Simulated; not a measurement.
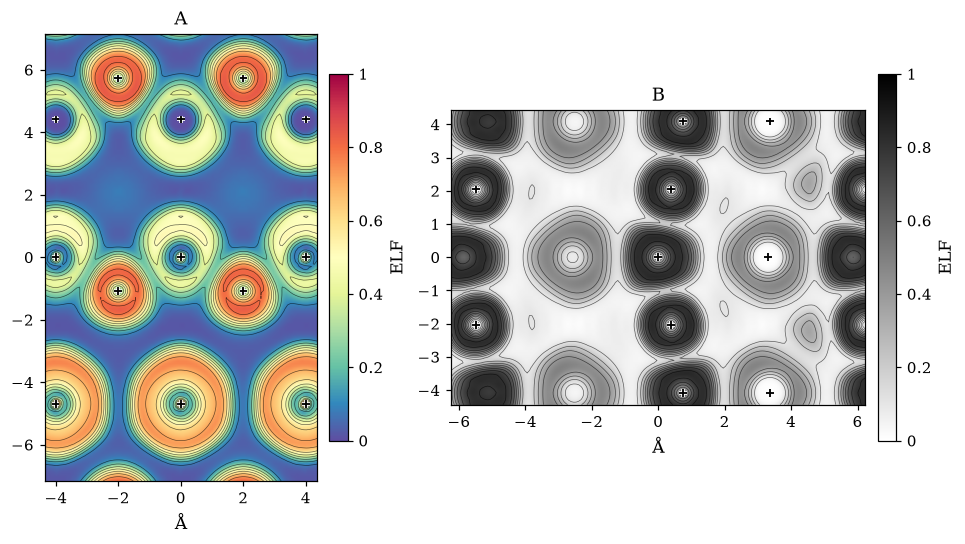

The ELF of 2 systems, each on a plane through atoms (crosses mark nuclei in the plane).

Theory: DFT PBEsol, scalar-relativistic, plane waves, PAW.

System 1: BiPbIO2, the (010) plane of the conventional cell. Space group I4mm; a cell that goes back to a database of computed crystals (as listed there, or changed since), not necessarily the ambient phase.

```
Bi Pb I O
1.0
     4.00812    0.00000    0.00000
     0.00000    4.00812    0.00000
     0.00000    0.00000   13.61679
Bi Pb I O
2 2 2 4
Direct
  0.00000 0.00000 0.33613
  0.50000 0.50000 0.83613
  0.50000 0.50000 0.15996
  0.00000 0.00000 0.65996
  0.50000 0.50000 0.49071
  0.00000 0.00000 0.99071
  0.00000 0.50000 0.25660
  0.50000 0.00000 0.75660
  0.50000 0.00000 0.25660
  0.00000 0.50000 0.75660
```

System 2: ZrPbO3, the (100) plane of the conventional cell. Space group Pbam.

```xyz
40
Lattice="5.8754 0.0000 0.0000 0.0000 11.7699 0.0000 0.0000 0.0000 8.1765" Properties=species:S:1:pos:R:3 pbc="T T T"
Zr    1.4188    1.4626    2.0467
Zr    4.4566   10.3072    2.0467
Zr    4.3565    4.4223    6.1298
Zr    1.5189    7.3476    6.1298
Zr    4.4566   10.3072    6.1298
Zr    1.4188    1.4626    6.1298
Zr    1.5189    7.3476    2.0467
Zr    4.3565    4.4223    2.0467
Pb    4.1629    1.5127    0.0000
Pb    1.7125   10.2572    0.0000
Pb    1.2252    4.3723    0.0000
Pb    4.6502    7.3976    0.0000
Pb    4.1073    1.4559    4.0883
Pb    1.7681   10.3140    4.0883
Pb    1.1696    4.4290    4.0883
Pb    4.7058    7.3409    4.0883
O     1.7659    1.1110    0.0000
O     4.1095   10.6589    0.0000
O     4.7036    4.7740    0.0000
O     1.1718    6.9959    0.0000
O     1.6212    1.8513    4.0883
O     4.2542    9.9186    4.0883
O     4.5589    4.0337    4.0883
O     1.3165    7.7362    4.0883
O     0.1918    3.0830    1.7900
O     5.6837    8.6869    1.7900
O     3.1295    2.8019    6.3865
O     2.7459    8.9680    6.3865
O     5.6837    8.6869    6.3865
O     0.1918    3.0830    6.3865
O     2.7459    8.9680    1.7900
O     3.1295    2.8019    1.7900
O     2.9377    0.0000    2.4314
O     0.0000    5.8849    5.7451
O     2.9377    0.0000    5.7451
O     0.0000    5.8849    2.4314
O     0.0000    0.0000    2.2132
O     2.9377    5.8849    5.9633
O     0.0000    0.0000    5.9633
O     2.9377    5.8849    2.2132
```

Match each panel to its system.

Panel A is system 1, BiPbIO2: the plane holds Bi, Pb, I and O. Bi–O (2.28 Å): the ELF peaks at about 0.80 in the valence shell of O, 0.6 Å from its nucleus, and drops to about 0.25 between the two atoms; no localised pair shows between them. Panel B is system 2, ZrPbO3: the plane holds Zr, Pb and O. Zr–O (2.11 Å): the ELF peaks at about 0.85 in the valence shell of O, 0.6 Å from its nucleus, and drops to about 0.20 between the two atoms: no shared electron pair shows on this line.

Wall times: PBEsol cell relaxation (5 atoms), 80 s on 4 threads of Intel Xeon Platinum 8488C (Sapphire Rapids); PBEsol single point (40 atoms), 7.5 min on 8 threads of AMD EPYC (Zen 3). Launch command of the longer: `dft run input.yaml --threads 8 --pin off --max-ram 22528MiB --backend cpu --events-out ev --progress --plain --runs-dir out`. This isn't a like-for-like benchmark. The hosts were shared with other jobs. The program was a development build.
